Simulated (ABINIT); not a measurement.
Single-point calculation, with input and output: BN

The run: single-point calculation of BN (P6₃mc, 4 atoms in the cell). Method and program: Kohn-Sham DFT of a periodic cell, PBE, JTH PAW PBE v2.0, no spin polarisation (ABINIT 10.8.3).

The structure derives from a Materials Project entry. The geometry was changed: biaxial strain of 2 %.

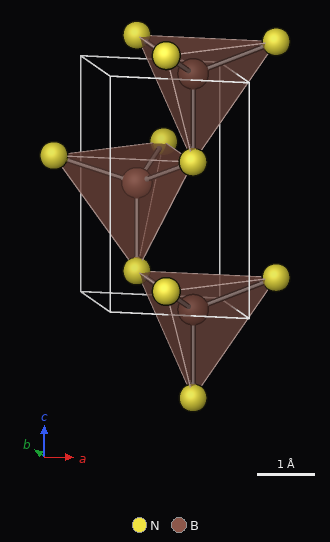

Fig. 1: The input geometry (polyhedral view of the cell of the calculation, seen slightly off an axis; polyhedra are completed across the faces of the cell). An atom can appear more than once, as a periodic image.

Results in brief:

| quantity | value |
| --- | --- |
| outcome | converged |
| space group (tolerance 0.01 Å) | P6₃mc (186) |
| electrons treated | 16 |
| free energy | −706.2055 eV |
| Fermi energy | 9.514 eV |
| gap on the k-point mesh | 5.31 eV |
| pressure | −13.59 GPa |
| largest force (length of the vector) | 0.034 eV/Å |
| hardware | 1 thread of Arm Neoverse V1, 24 GiB of memory available, shared host |
| wall time | 26 s |
| peak memory | 0.11 GiB |

Input:
```
# Pseudopotentials
pp_dirpath "./"
pseudos "N.GGA_PBE-JTH.xml, B.GGA_PBE-JTH.xml"

# Structure
acell 2.6050183937 2.6050183938 4.226855 Angstrom
rprim
     1.0000000000     0.0000000000     0.0000000000
    -0.5000000000     0.8660254038     0.0000000000
     0.0000000000     0.0000000000     1.0000000000
ntypat 2
znucl 7 5
natom 4
typat 1 1 2 2
xcart
    -0.0000000002     1.5040080709     0.5295234870
     1.3025091970     0.7520040354     2.6429509870
    -0.0000000002     1.5040080709     2.1122608880
     1.3025091970     0.7520040354     4.2256883880 Angstrom
chkprim 0
chksymtnons 0
tolsym 1.0e-6

# Plane-wave basis
ecut 26.0
pawecutdg 48.0
pawxcdev 0

# k points
kptopt 1
ngkpt 12 12 6
nshiftk 1
shiftk 0.0 0.0 0.0

# Exchange and correlation
ixc 11

# Bands and occupations
nband 12
occopt 3
tsmear 0.05 eV

# SCF cycle
nstep 100
tolvrs 1.0e-9

# Output
iomode 3
prtwf 0
prtden 0
prteig 0
prtebands 0
enunit 2
```

Launched with:
```bash
abinit run.abi > log 2>&1
```

The program's output:
```
.Version 10.8.3 of ABINIT
 Symmetries : space group P6_3 m c (#186); Bravais hP (primitive hexag.)
================================================================================
 Values of the parameters that define the memory need of the present run
     intxc =       0    ionmov =       0      iscf =      17    lmnmax =       8
     lnmax =       4     mgfft =      40  mpssoang =       2    mqgrid =    3001
     natom =       4  nloc_mem =       2    nspden =       1   nspinor =       1
    nsppol =       1      nsym =      12    n1xccc =       1    ntypat =       2
    occopt =       3   xclevel =       2
       mpw =        1081          nfft =       23040          nkpt =          76
 PAW method is used; the additional fine FFT grid is defined by:
   mgfftf=        50    nfftf =     51200
================================================================================
================================================================================

--------------------------------------------------------------------------------
------------- Echo of variables that govern the present computation ------------
--------------------------------------------------------------------------------
 -outvars: echo values of preprocessed input variables --------
            acell      4.9227713170E+00  4.9227713172E+00  7.9875983239E+00 Bohr
              amu      1.40067400E+01  1.08110000E+01
          chkprim           0
      chksymtnons           0
             ecut      2.60000000E+01 Hartree
           enunit           2
                       outvar_i_n : Printing only first  50 k-points.
              ixc          11
                       outvar_i_n : Printing only first  50 k-points.
         kptrlatt       12    0    0      0   12    0      0    0    6
          kptrlen      4.79255899E+01
            natom           4
            nband          12
            ngfft          24      24      40
          ngfftdg          32      32      50
             nkpt          76
            nstep         100
             nsym          12
           ntypat           2
                       prtocc : prtvol=0, do not print more k-points.
           occopt           3
        pawecutdg      4.80000000E+01 Hartree
         pawxcdev           0
           prtden           0
        prtebands           0
           prteig           0
            prtwf           0
            rprim      1.0000000000E+00  0.0000000000E+00  0.0000000000E+00
                      -5.0000000000E-01  8.6602540380E-01  0.0000000000E+00
                       0.0000000000E+00  0.0000000000E+00  1.0000000000E+00
          spgroup         186
           tolsym      1.00000000E-06
           tolvrs      1.00000000E-09
           tsmear      1.83746611E-03 Hartree
            typat      1  1  2  2
           useylm           1
                       outvars : Printing only first  50 k-points.
           xangst     -3.3333422973E-11  1.5040080709E+00  5.2952348700E-01
                       1.3025091968E+00  7.5200403542E-01  2.6429509870E+00
                      -3.3333422973E-11  1.5040080709E+00  2.1122608880E+00
                       1.3025091968E+00  7.5200403542E-01  4.2256883880E+00
            xcart     -6.2991040257E-11  2.8421633451E+00  1.0006543677E+00
                       2.4613856585E+00  1.4210816725E+00  4.9944535296E+00
                      -6.2991040257E-11  2.8421633451E+00  3.9915945848E+00
                       2.4613856585E+00  1.4210816725E+00  7.9853937467E+00
             xred      3.3333333332E-01  6.6666666665E-01  1.2527600000E-01
                       6.6666666666E-01  3.3333333331E-01  6.2527600000E-01
                       3.3333333332E-01  6.6666666665E-01  4.9972400000E-01
                       6.6666666666E-01  3.3333333331E-01  9.9972400000E-01
            znucl        7.00000    5.00000

================================================================================

 chkinp: Checking input parameters for consistency.

================================================================================
== DATASET  1 ==================================================================

--- !DatasetInfo
iteration_state: {dtset: 1, }
dimensions: {natom: 4, nkpt: 76, mband: 12, nsppol: 1, nspinor: 1, nspden: 1, mpw: 1081, }
cutoff_energies: {ecut:  26.0, pawecutdg:  48.0, }
electrons: {nelect:   1.60000000E+01, charge:   0.00000000E+00, occopt:   3.00000000E+00, tsmear:   1.83746611E-03, }
meta: {optdriver: 0, ionmov: 0, optcell: 0, iscf: 17, paral_kgb: 0, }
...

 Exchange-correlation functional for the present dataset will be:
  GGA: Perdew-Burke-Ernzerhof functional - ixc=11
  J.P.Perdew, K.Burke, M.Ernzerhof, PRL 77, 3865 (1996)

 Real(R)+Recip(G) space primitive vectors, cartesian coordinates (Bohr,Bohr^-1):
 R(1)=  4.9227713  0.0000000  0.0000000  G(1)=  0.2031376  0.1172816  0.0000000
 R(2)= -2.4613857  4.2632450  0.0000000  G(2)=  0.0000000  0.2345631  0.0000000
 R(3)=  0.0000000  0.0000000  7.9875983  G(3)=  0.0000000  0.0000000  0.1251941
 Unit cell volume ucvol=  1.6763557E+02 bohr^3
 Angles (23,13,12)=  9.00000000E+01  9.00000000E+01  1.20000000E+02 degrees

 Coarse grid specifications (used for wave-functions):

 getcut: wavevector=  0.0000  0.0000  0.0000  ngfft=  24  24  40
         ecut(hartree)=     26.000   => boxcut(ratio)=   2.12398

 Fine grid specifications (used for densities):

 getcut: wavevector=  0.0000  0.0000  0.0000  ngfft=  32  32  50
         ecut(hartree)=     48.000   => boxcut(ratio)=   2.00710

--- Pseudopotential description ------------------------------------------------
- pspini: atom type   1  psp file is ./N.GGA_PBE-JTH.xml
 Pseudopotential format is: paw10
 basis_size (lnmax)=  4 (lmn_size=  8), orbitals=   0   0   1   1
 Spheres core radius: rc_sph= 1.20497474
 Shapefunction is SIN type: shapef(r)=[sin(pi*r/rshp)/(pi*r/rshp)]**2
 Radius for shape functions =  1.00243812
 Compensation charge density is not taken into account in XC energy/potential

- pspini: atom type   2  psp file is ./B.GGA_PBE-JTH.xml
 Pseudopotential format is: paw10
 basis_size (lnmax)=  4 (lmn_size=  8), orbitals=   0   0   1   1
 Spheres core radius: rc_sph= 1.70616958
 Shapefunction is SIN type: shapef(r)=[sin(pi*r/rshp)/(pi*r/rshp)]**2
 Radius for shape functions =  1.40269776
 Compensation charge density is not taken into account in XC energy/potential

   2.33230444E+02                                ecore*ucvol(ha*bohr**3)
--------------------------------------------------------------------------------

================================================================================

--- !BeginCycle
iteration_state: {dtset: 1, }
solver: {iscf: 17, nstep: 100, nline: 4, wfoptalg: 10, }
tolerances: {tolvrs: 1.00E-09, }
...

     iter   Etot(hartree)      deltaE(h)  residm     nres2
 ETOT  1  -25.980725168021    -2.598E+01 9.938E-02 2.781E+01
 ETOT  2  -25.958303584432     2.242E-02 3.118E-02 5.181E+00
 ETOT  3  -25.952685156322     5.618E-03 1.405E-02 5.038E-01
 ETOT  4  -25.952514817117     1.703E-04 2.389E-03 7.475E-03
 ETOT  5  -25.952570691471    -5.587E-05 1.508E-03 1.445E-03
 ETOT  6  -25.952573871878    -3.180E-06 5.155E-04 1.683E-05
 ETOT  7  -25.952574017979    -1.461E-07 4.654E-04 3.408E-07
 ETOT  8  -25.952574019624    -1.645E-09 3.381E-04 2.940E-08
 ETOT  9  -25.952574019763    -1.393E-10 1.675E-04 3.093E-10

 At SCF step    9       nres2   =  3.09E-10 < tolvrs=  1.00E-09 =>converged.

 Cartesian components of stress tensor (hartree/bohr^3)
  sigma(1 1)=  6.46337774E-04  sigma(3 2)=  0.00000000E+00
  sigma(2 2)=  6.46337773E-04  sigma(3 1)=  0.00000000E+00
  sigma(3 3)=  9.26320860E-05  sigma(2 1)=  1.98267286E-13

--- !ResultsGS
iteration_state: {dtset: 1, }
comment   : Summary of ground state results
lattice_vectors:
- [  4.9227713,   0.0000000,   0.0000000, ]
- [ -2.4613857,   4.2632450,   0.0000000, ]
- [  0.0000000,   0.0000000,   7.9875983, ]
lattice_lengths: [   4.92277,    4.92277,    7.98760, ]
lattice_angles: [ 90.000,  90.000, 120.000, ] # degrees, (23, 13, 12)
lattice_volume:   1.6763557E+02
convergence: {deltae: -1.393E-10, res2:  3.093E-10, residm:  1.675E-04, diffor: null, }
etotal    :  -2.59525740E+01
entropy   :   0.00000000E+00
fermie    :   3.49636322E-01
cartesian_stress_tensor: # hartree/bohr^3
- [  6.46337774E-04,   1.98267286E-13,   0.00000000E+00, ]
- [  1.98267286E-13,   6.46337773E-04,   0.00000000E+00, ]
- [  0.00000000E+00,   0.00000000E+00,   9.26320860E-05, ]
pressure_GPa:  -1.3586E+01
xred      :
- [  3.3333E-01,   6.6667E-01,   1.2528E-01,  N]
- [  6.6667E-01,   3.3333E-01,   6.2528E-01,  N]
- [  3.3333E-01,   6.6667E-01,   4.9972E-01,  B]
- [  6.6667E-01,   3.3333E-01,   9.9972E-01,  B]
cartesian_forces: # hartree/bohr
- [  1.09395503E-28,   3.15797616E-28,  -6.68967845E-04, ]
- [  1.09395503E-28,  -6.94754754E-28,  -6.68967845E-04, ]
- [  1.09395503E-28,   3.15797616E-28,   6.68967845E-04, ]
- [ -3.28186509E-28,   6.31595231E-29,   6.68967845E-04, ]
force_length_stats: {min:   6.68967845E-04, max:   6.68967845E-04, mean:   6.68967845E-04, }
...

 Integrated electronic density in atomic spheres:
 ------------------------------------------------
 Atom  Sphere_radius  Integrated_density
    1        1.20497          2.66805065
    2        1.20497          2.66805065
    3        1.70617          1.98406073
    4        1.70617          1.98406073

================================================================================

 ----iterations are completed or convergence reached----

 Mean square residual over all n,k,spin=   93.560E-08; max=  16.754E-05
 reduced coordinates (array xred) for    4 atoms
       0.333333333323      0.666666666645      0.125276000005
       0.666666666656      0.333333333312      0.625276000005
       0.333333333323      0.666666666645      0.499723999995
       0.666666666656      0.333333333312      0.999723999995
 rms dE/dt=  3.0862E-03; max dE/dt=  5.4915E-03; dE/dt below (all hartree)
    1       0.000000000000      0.000000000000      0.005491548293
    2       0.000000000000      0.000000000000      0.005491548293
    3       0.000000000000      0.000000000000     -0.005195344585
    4       0.000000000000      0.000000000000     -0.005195344585

 cartesian coordinates (angstrom) at end:
    1     -0.00000000003333     1.50400807088285     0.52952348700000
    2      1.30250919683333     0.75200403541715     2.64295098700000
    3     -0.00000000003333     1.50400807088285     2.11226088800000
    4      1.30250919683333     0.75200403541715     4.22568838800000

 cartesian forces (hartree/bohr) at end:
    1      0.00000000000000     0.00000000000000    -0.00066896784523
    2      0.00000000000000    -0.00000000000000    -0.00066896784523
    3      0.00000000000000     0.00000000000000     0.00066896784523
    4     -0.00000000000000     0.00000000000000     0.00066896784523
 frms,max,avg= 3.8622877E-04 6.6896785E-04   0.000E+00  0.000E+00 -1.854E-05 h/b

 cartesian forces (eV/Angstrom) at end:
    1      0.00000000000000     0.00000000000000    -0.03439970970010
    2      0.00000000000000    -0.00000000000000    -0.03439970970010
    3      0.00000000000000     0.00000000000000     0.03439970970010
    4     -0.00000000000000     0.00000000000000     0.03439970970010
 frms,max,avg= 1.9860682E-02 3.4399710E-02   0.000E+00  0.000E+00 -9.534E-04 e/A
 length scales=  4.922771317045  4.922771317234  7.987598323924 bohr
              =  2.605018393700  2.605018393800  4.226855000000 angstroms
 Fermi (or HOMO) energy (hartree) =   0.34964   Average Vxc (hartree)=  -0.46146
 Eigenvalues (hartree) for nkpt=  76  k points:
 kpt#   1, nband= 12, wtk=  0.00116, kpt=  0.0000  0.0000  0.0000 (reduced coord)
  -0.42958   -0.27940   -0.08326    0.22016    0.22016    0.29172    0.29963    0.29963
   0.59285    0.59285    0.61375    0.62709
      occupation numbers for kpt#   1
   2.00000    2.00000    2.00000    2.00000    2.00000    2.00000    2.00000    2.00000
   0.00000    0.00000    0.00000    0.00000
 prteigrs : prtvol=0 or 1, do not print more k-points.

 Fermi (or HOMO) energy (eV) =   9.51409   Average Vxc (eV)= -12.55687
 Eigenvalues (   eV  ) for nkpt=  76  k points:
 kpt#   1, nband= 12, wtk=  0.00116, kpt=  0.0000  0.0000  0.0000 (reduced coord)
 -11.68950   -7.60275   -2.26575    5.99095    5.99095    7.93805    8.15328    8.15328
  16.13234   16.13234   16.70088   17.06387
 prteigrs : prtvol=0 or 1, do not print more k-points.

--- !EnergyTerms
iteration_state     : {dtset: 1, }
comment             : Components of total free energy in Hartree
kinetic             :  1.56784177001458E+01
hartree             :  3.75298274783800E+00
xc                  : -7.76818800661162E+00
Ewald energy        : -2.58661320905406E+01
psp_core            :  1.39129449538185E+00
local_psp           : -1.59078324874315E+01
PAW spherical_terms :  2.76688074394634E+00
internal            : -2.59525768972718E+01
'-kT*entropy'       :  9.14480361561288E-16
total_energy        : -2.59525768972718E+01
total_energy_eV     : -7.06205594030186E+02
...

--- !EnergyTermsDC
iteration_state     : {dtset: 1, }
comment             : '"Double-counting" decomposition of free energy'
band_energy         :  2.24457314812475E-01
Ewald energy        : -2.58661320905406E+01
psp_core            :  1.39129449538185E+00
xc_dc               : -2.17427336769581E+00
PAW spherical_terms :  4.72079628278966E-01
internal            : -2.59525740197631E+01
'-kT*entropy'       :  9.14480361561288E-16
total_energy_dc     : -2.59525740197631E+01
total_energy_dc_eV  : -7.06205515729187E+02
...

--- !EnergyTermsWithPAWCore
iteration_state     : {dtset: 1, }
comment             : 'Components of total free energy, including PAW core contributions'
Total energy        : -1.59390084736573E+02
Total energy DC     : -1.59390081859064E+02
Total energy (eV)   : -4.33722515954652E+03
Total energy DC (eV): -4.33722508124552E+03
...

 Cartesian components of stress tensor (hartree/bohr^3)
  sigma(1 1)=  6.46337774E-04  sigma(3 2)=  0.00000000E+00
  sigma(2 2)=  6.46337773E-04  sigma(3 1)=  0.00000000E+00
  sigma(3 3)=  9.26320860E-05  sigma(2 1)=  1.98267286E-13

-Cartesian components of stress tensor (GPa)         [Pressure= -1.3586E+01 GPa]
- sigma(1 1)=  1.90159138E+01  sigma(3 2)=  0.00000000E+00
- sigma(2 2)=  1.90159138E+01  sigma(3 1)=  0.00000000E+00
- sigma(3 3)=  2.72533006E+00  sigma(2 1)=  5.83322495E-09

== END DATASET(S) ==============================================================
================================================================================

 -outvars: echo values of variables after computation  --------
            acell      4.9227713170E+00  4.9227713172E+00  7.9875983239E+00 Bohr
           etotal     -2.5952574020E+01
            fcart      1.0939550305E-28  3.1579761566E-28 -6.6896784523E-04
                       1.0939550305E-28 -6.9475475444E-28 -6.6896784523E-04
                       1.0939550305E-28  3.1579761566E-28  6.6896784523E-04
                      -3.2818650915E-28  6.3159523124E-29  6.6896784523E-04
            rprim      1.0000000000E+00  0.0000000000E+00  0.0000000000E+00
                      -5.0000000000E-01  8.6602540380E-01  0.0000000000E+00
                       0.0000000000E+00  0.0000000000E+00  1.0000000000E+00
           strten      6.4633777444E-04  6.4633777343E-04  9.2632086005E-05
                       0.0000000000E+00  0.0000000000E+00  1.9826728618E-13
           xangst     -3.3333422973E-11  1.5040080709E+00  5.2952348700E-01
                       1.3025091968E+00  7.5200403542E-01  2.6429509870E+00
                      -3.3333422973E-11  1.5040080709E+00  2.1122608880E+00
                       1.3025091968E+00  7.5200403542E-01  4.2256883880E+00
             xred      3.3333333332E-01  6.6666666665E-01  1.2527600000E-01
                       6.6666666666E-01  3.3333333331E-01  6.2527600000E-01
                       3.3333333332E-01  6.6666666665E-01  4.9972400000E-01
                       6.6666666666E-01  3.3333333331E-01  9.9972400000E-01
 Calculation completed.
```
